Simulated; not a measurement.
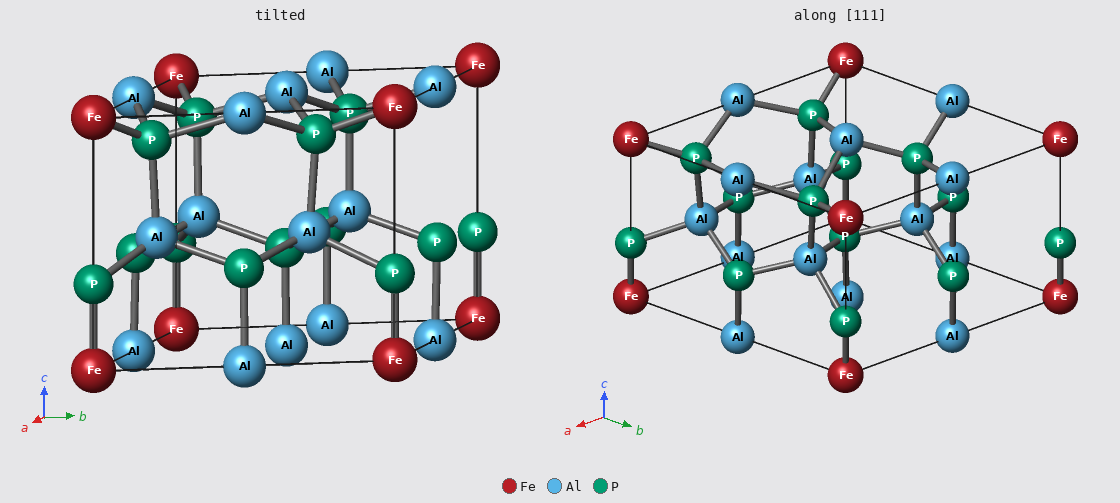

Ball-and-stick drawing of the structure, looking slightly off an axis and along [111]. The conventional unit cell is drawn as a box. Cell: a = 7.775 Å, b = 7.775 Å, c = 6.381 Å, α = 90.00°, β = 90.00°, γ = 120.00°.

- The solid is Al7FeP8.
- Space group P3m1 (No. 156), lattice primitive hexagonal.
- The cell comprises 1 formula unit: 7 Al, 1 Fe, 8 P.
- Each Fe has four P in a tetrahedral arrangement at about 2.2 Å. About every Al there are four P in a distorted tetrahedral arrangement at about 2.3 to 2.5 Å.
- Counting contacts within bonding distance, the coordination numbers are P 4.
- The bonds build a three-dimensional framework.

Its origin is a structure listed in the Materials Project, repeated into a supercell with a point defect put in. The atoms were relaxed in a fixed cell with DFT PBE, scalar-relativistic, plane waves, PAW.

Cost: a run of the PBE relaxation behind this (16 atoms in its input) took 5.2 s on 4 threads of Arm Neoverse V2, with a peak memory of 0.44 GiB. The host was shared, so the time is rough. The program was a development build.
